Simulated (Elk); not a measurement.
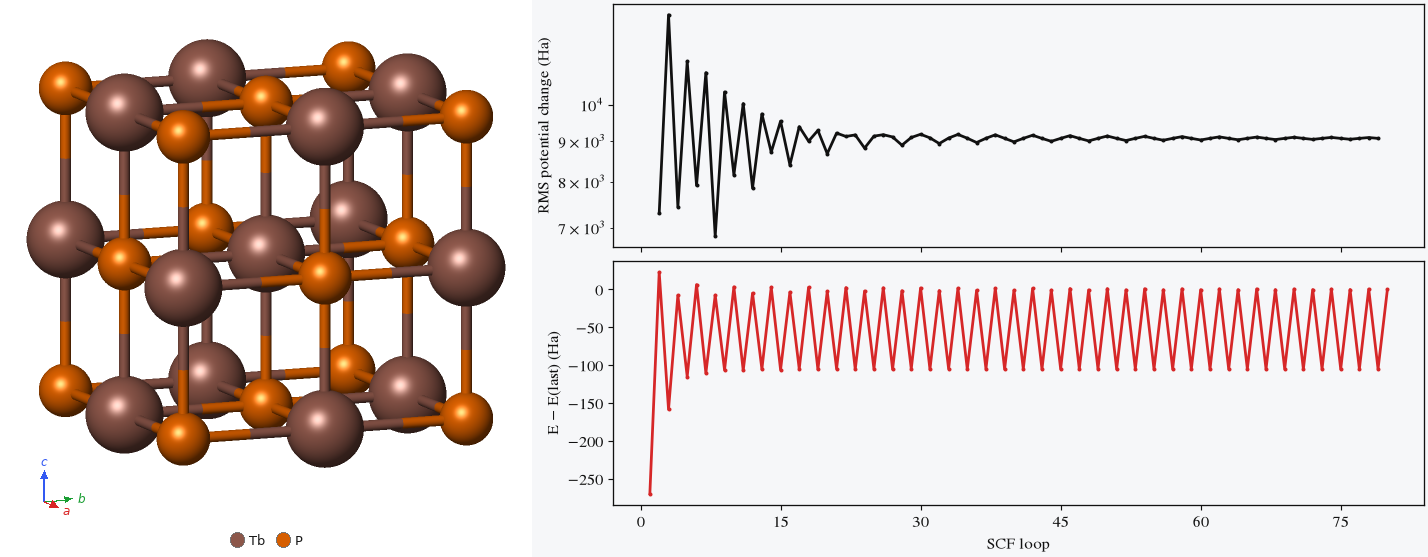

Beside the plot: the structure in its conventional cell.

The plot shows the SCF loops of a calculation: RMS potential change, total energy less its last value. The target for the potential change is 0.6 Ha, and the program also tests an averaged energy change.

- system: TbP (Fm-3m, 2 atoms in the cell)
- method: DFT, TB-mBJ exchange potential with LDA correlation, all-electron APW+lo, Dirac cores, scalar-relativistic bands (Elk); R·Gmax 8, smearing of 0.082 eV, 9×9×9 k-mesh, collinear spins

Question: How did this run end?

Answer: Not converged after 80 loops. In the end the energy jumps back and forth between two values on alternate steps while the potential change stays near 9 × 10³, so the iteration is locked in a two-step cycle.

Question: Read the potential change at the first and at the last step drawn.

Answer: It starts near 7 × 10³ and ends near 9 × 10³ Ha.

The Elk run behind this (2 atoms in its input) lasted 16 min of wall time on one thread of Arm Neoverse N1. Command: `OMP_NUM_THREADS=1 elk`. The host was shared, so the time is rough.
